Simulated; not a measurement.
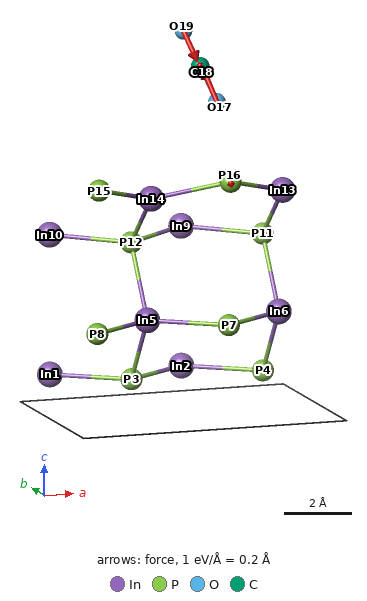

Starting geometry of a slab of composition In₈P₈CO₂ (cut from the F-43m phase) with the computed forces as red arrows. Style: ball-and-stick. Shown: the cell of the calculation, outlined in the plane, without the vacuum (origin shifted), slightly off an axis.

Case: 1 CO2 a cell, tilted, over a bridge In-In site. The slab is the (1 1 0) face of InP with CO2 on it. 8 atoms are held fixed.

Method: DFT PBE+D3(BJ), scalar-relativistic, plane waves, PAW. Set-up: plane-wave cutoff 420 eV; k-point mesh 2 × 3 × 1; occupations gaussian; smearing width 0.05 eV; no spin polarisation; dipole correction; atoms relaxed in a fixed cell; force threshold 0.04 eV/Å; at most 100 steps.

What follows when this structure is relaxed?

Answer. It isn't relaxed: the largest force vector, on O17, is 5.86 eV/Å. The final displacements follow the starting forces only in part (cosine between the two patterns 0.34). O19 moves most: 2.41 Å at 16° to the normal (−c side). By element the largest moves are O 2.41 Å, C 1.81 Å, P 0.03 Å, In 0.03 Å. The cell doesn't change. Some distances before and after: C18–O19 1.238 → 1.171 Å, P7–In9 2.627 → 2.621 Å, In9–P16 2.574 → 2.568 Å, In13–P15 2.523 → 2.518 Å. Bond angles that change, for instance: O17–C18–O19 180.0° → 177.9°. The energy falls by 0.963 eV per cell of the calculation in 32 accepted moves (34 points after the start). The largest force component left free by the constraints goes from 4.7 to 0.01 eV/Å. The line search rejected the trial step at point 23 of the run, counted from 0. 1 step only repeated the SCF at the same geometry. The forces were under the threshold at step 21 (counted from 0), but the run went on from there. Cost: 8.3 min on 4 threads of Intel(R) Xeon(R) Platinum 8375C CPU @ 2.90GHz (Ice Lake), with other jobs on the host, peak memory 2.4 GiB.

Limits of the set-up: the periodic images lie only 5.9 Å apart, so the values are limited by the cell's size.
